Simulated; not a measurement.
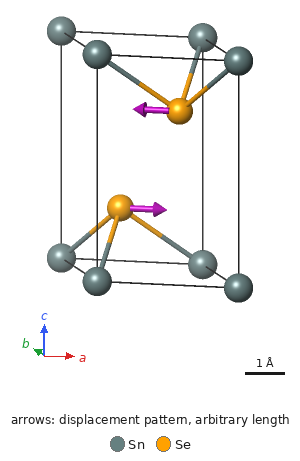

The lowest optical mode of crystalline SnSe$_{2}$, space group P-3m1 (No. 164), at the zone centre. Displacements are drawn as purple arrows; their common scale and sign are arbitrary. The picture is a ball-and-stick view of the cell of the calculation, seen slightly off an axis.

Theory: DFT PBE+D3(BJ), scalar-relativistic, plane waves, PAW. Set-up: plane-wave cutoff 420 eV; k-point mesh 12 × 12 × 6; occupations gaussian; smearing width 0.03 eV; no spin polarisation.

Frequencies are those without the non-analytic (LO–TO) term.

### Is this crystal at a minimum with respect to the drawn distortion?

Yes: this softest mode has a real frequency, and so have all others here. That speaks for this wave vector alone: the rest of the zone isn't judged here. This is the E_g mode (doubly degenerate; one member of the set is drawn) at 123 cm⁻¹, the lowest optical level, Raman-active by symmetry. The Sn atoms stay at rest; atoms of one kind move against one another, with no net shift of their sublattice.

Timing: a run of the PBE+D3(BJ) phonon calculation behind this took 33 s (wall time) on 2 threads of Intel Xeon 6975P-C (Granite Rapids), with a peak memory of 0.77 GiB. The host was shared with other jobs. The program was a development build.
